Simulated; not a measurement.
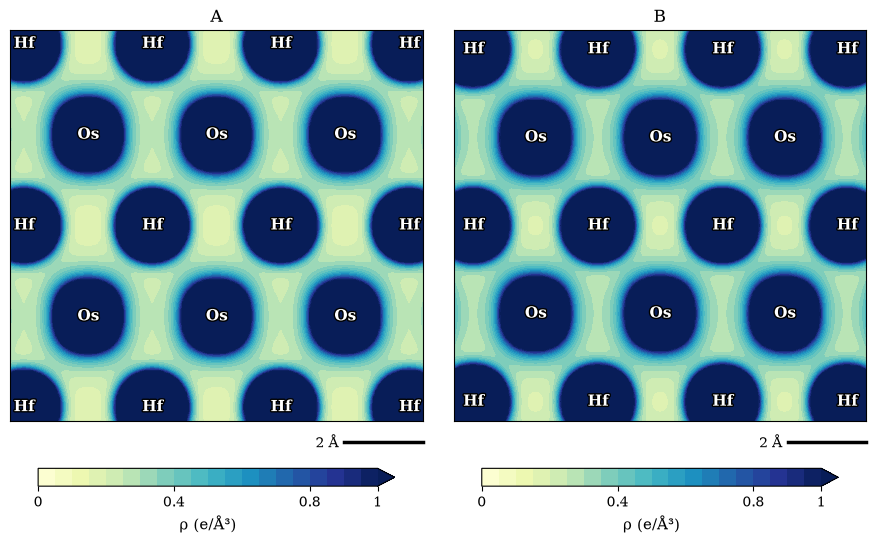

HfOs. The valence electron density of two cells that differ in size, on the (011) plane of each (indices in the axes of the calculation cell), at one length scale and on one colour scale; one has 16.1 and the other 17.6 Å³ an atom.

Level of theory: DFT r2SCAN, scalar-relativistic, plane waves, PAW.

Core electrons are frozen (PAW), and the valence fields are smoothed inside the atomic spheres.

Question: Which is the denser cell? Describe the effect of the change.

Answer: Panel B is the smaller cell, by 9 % in volume. From the larger cell to the smaller, Hf–Os goes from 2.84 to 2.75 Å, and the density at its midpoint from 0.33 to 0.38 e/Å³; the pressure goes from −7 to 17 GPa.

Run times: of two timed runs behind this (r2SCAN single point; inputs of 2 atoms), the shorter needed 26 s of wall time and the longer 28 s, on one thread of Arm Neoverse N1. The hosts were shared with other jobs. The program was a development build.
